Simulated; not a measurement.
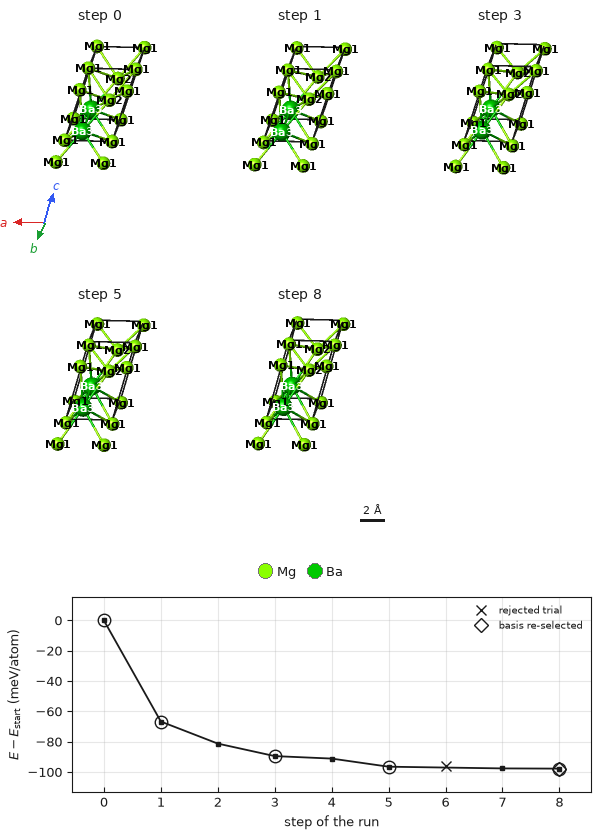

Frames of a relaxation of a crystal of BaMg$_{2}$ (set up in I4/mmm), marked on the history of the run. A ball-and-stick model of the cell of the calculation, repeated 1 × 2 × 1 with one cell outlined, seen from a free direction.

Case: 1 of 3 Mg sites taken by Ba, cell and atoms relaxed.

Method: DFT PBE, scalar-relativistic, plane waves, PAW. Settings: plane-wave cutoff 420 eV; k-point mesh 10 × 10 × 10; occupations gaussian; smearing width 0.1 eV; no spin polarisation; cell and atoms relaxed; force threshold 0.015 eV/Å; at most 60 steps.

### Describe the path.

After 6 accepted moves (8 points after the start) the energy has fallen by 97.7 meV per atom. Largest force component: 0.72 eV/Å at the start, 0.0044 eV/Å at the end. Pressure: 1.56 GPa at the start and 0.00 GPa at the end. The line search rejected the trial step at point 6 of the run, counted from 0. The SCF was repeated once at an unchanged geometry on a basis and grid sized afresh for the cell, which shifted the energy by 0.1 meV per atom at most. The largest moves relative to the cell, 0.37 Å, are those of Mg1 and Mg2. Mg1 goes along [−1 −1 −2]. Ba stays in place. Cell: a = b 4.122 → 3.989 Å (−3.2 %), c 6.593 → 7.135 Å (+8.2 %), α 108.2° → 106.2°, β 108.2° → 106.2°. Volume +3.8 %. Some distances before and after: Mg1–Mg2 3.519 → 3.166 Å, Mg1–Ba3 3.519 → 3.809 Å, Ba3–Ba3 4.122 → 3.989 Å, Mg1–Ba3 (another image) 3.943 → 3.995 Å. Among the angles between lasting bonds that change: Ba3–Mg1–Ba3 111.9° → 95.6°, Ba3–Mg1–Ba3 71.7° → 63.2°, Ba3–Mg1–Ba3 124.1° → 132.2°. The space group stays I4/mmm (No. 139). From step 0 to 1: Mg atoms move most (0.16 Å), volume +4.1 %, energy −66.6 meV per atom. From step 1 to 3: Mg atoms move most (0.22 Å), volume +2.3 %, energy −22.8 meV per atom. From step 3 to 5: Mg atoms move most (0.04 Å), volume −2.1 %, energy −7.0 meV per atom. From step 5 to 8: volume −0.4 %, energy −1.3 meV per atom.

Time and hardware: the PBE cell relaxation behind this (3 atoms in its input) took 1.8 min (wall time) on one thread of Arm Neoverse V2, with a peak memory of 0.47 GiB. Launch command: `dft run input.yaml --threads 1 --pin off --max-ram 2560MiB --backend cpu --events-out ev --progress --plain --runs-dir out`. The host was shared, so the time is rough. The program was a development build.
